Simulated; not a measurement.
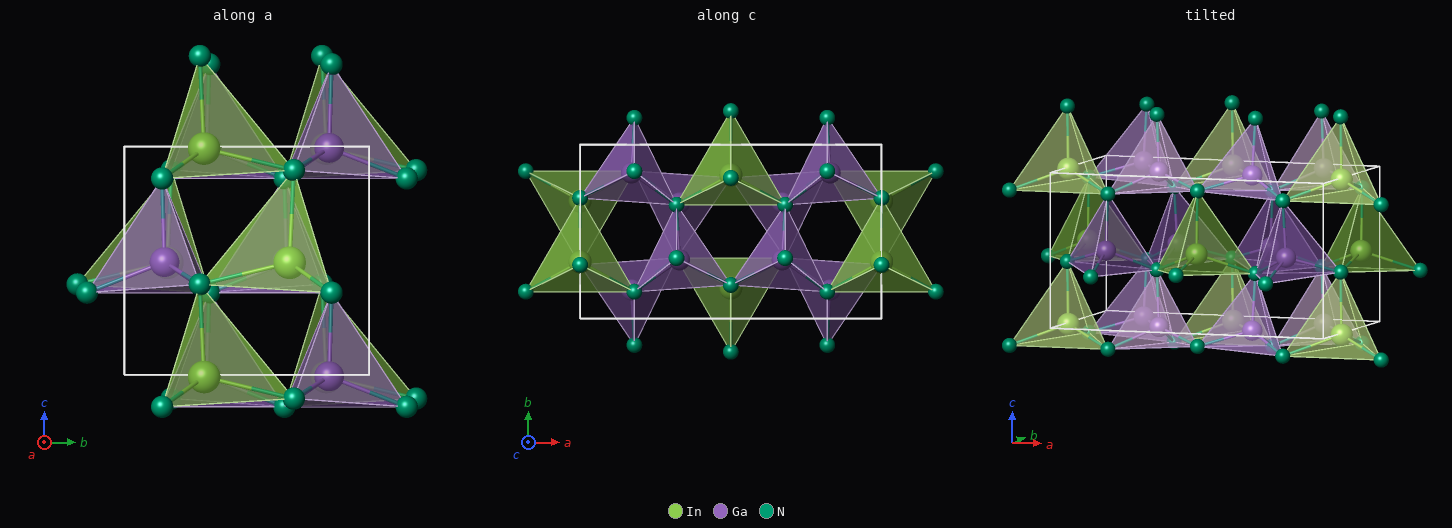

This polyhedral model is shown along the a axis, along the c axis and slightly off an axis. The wireframe shows the conventional unit cell. Some atoms of the next cells are drawn as well.

The solid is InGa₂N₃. It belongs to space group Cmc2_1 (No. 36) and has a base-centred orthorhombic lattice. Counting shared atoms by their share gives 4 In, 8 Ga, 12 N, or 24 atoms. The polyhedra are GaN4 tetrahedra and InN4 tetrahedra; they share corners. Each In atom has four N in a tetrahedral arrangement around it. Ga is linked to four N in a tetrahedral arrangement. N takes two kinds of site: 8b with three Ga and one In in a distorted tetrahedral arrangement; 4a with two In and two Ga in a distorted tetrahedral arrangement. The bonds build a three-dimensional framework.

The model was built from a structure listed in the Materials Project. Atoms and cell were optimised with DFT, PBEsol, plane waves, PAW.

Timing: the PBEsol relaxation behind this (12 atoms in its input) took 84 s on 4 threads of Intel Xeon at 2.7 GHz, with a peak memory of 0.74 GiB. The host was shared, and the program was a development build.
